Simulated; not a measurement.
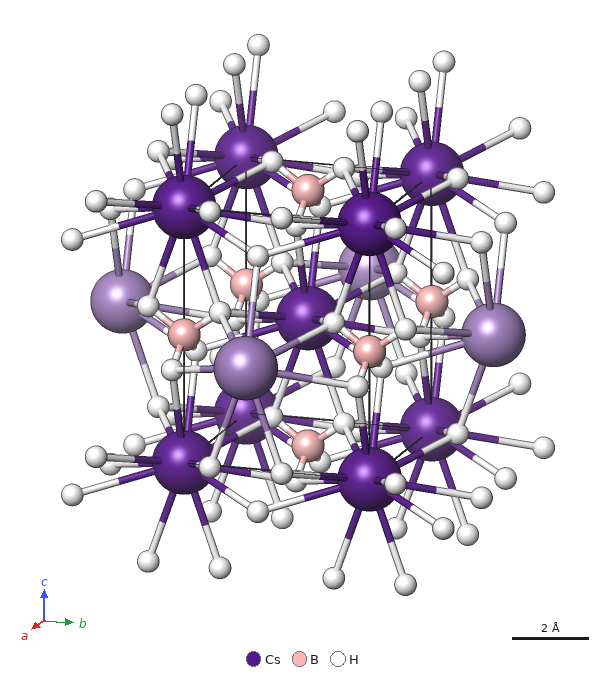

The structure above is drawn in ball-and-stick style and viewed slightly off an axis. The lines enclose the conventional unit cell; boundary atoms appear with their images. Atoms just outside the outline that bond to atoms inside are added, in fainter colours.

CsBH$_{4}$, space group I-4m2 (No. 119), a = 5.187 Å, b = 5.187 Å, c = 7.031 Å, α = 90.00°, β = 90.00°, γ = 90.00°. Provenance: a structure listed in the Materials Project. The cell was then strained or its atoms displaced on purpose. It was run through an electronic-structure code as a DFT input.

This one geometry was computed with an electronic-structure code (DFT, plane waves, PAW) at three levels of theory: PBE, HSE06 and r2SCAN. It was relaxed with r2SCAN and then strained.

How does the band gap change with the level of theory?

PBE: a gap of 5.54 eV, indirect; r2SCAN: a gap of 5.93 eV, indirect; HSE06: a gap of 6.75 eV, indirect.

Collect the results in a table.

| level | cutoff (eV) | k-mesh of the run's cell | gap (eV) | pressure (GPa) |
| --- | --- | --- | --- | --- |
| PBE | 420 | 6×6×6 | 5.54 | 1.3 |
| HSE06 | 420 | 4×4×4 | 6.75 | 0.9 |
| r2SCAN | 500 | 6×6×6 | 5.93 | 0.7 |

Gaps are taken on the k-mesh, the band path or extra points of each run.

Wall time of the runs with 6 atoms in the input: PBE single point, 3.1 s; r2SCAN single point, 6.5 s; HSE06 single point, 59 s. They ran on 4 threads of Arm Neoverse N1. The times give a sense of scale, and aren't a controlled comparison. The hosts were shared, so the times are rough. The program was a development build.
